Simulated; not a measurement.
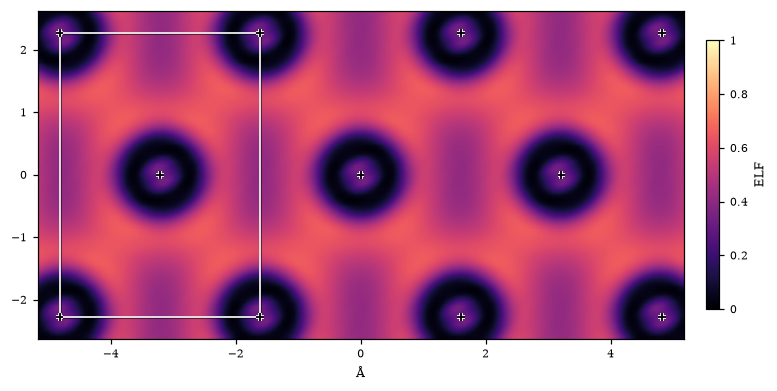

The ELF on a plane through atoms (crosses mark nuclei in the plane).

The calculation used DFT PBE, scalar-relativistic, plane waves, PAW.

Candidates:
A. Al, a = 3.21 Å, b = 3.21 Å, c = 3.21 Å, α = 90.00°, β = 90.00°, γ = 90.00°. Space group Im-3m; computed without spin polarisation.
B. ZnSe (interface cell), a = 4.05 Å, b = 9.93 Å, c = 15.02 Å, α = 90.00°, β = 90.00°, γ = 90.00°. 

Which system is this?

Answer. Candidate A: Al on the (101̄) plane of the conventional cell, which holds Al. Al–Al (2.78 Å): the ELF peaks at about 0.65 between the atoms.

Of two timed runs behind this, the shorter needed 4.9 s of wall time and the longer 6.6 min, on 1 to 4 threads of AMD EPYC 9R45 (Zen 5) or Intel Xeon Platinum 8488C (Sapphire Rapids). Shared hosts; development build.
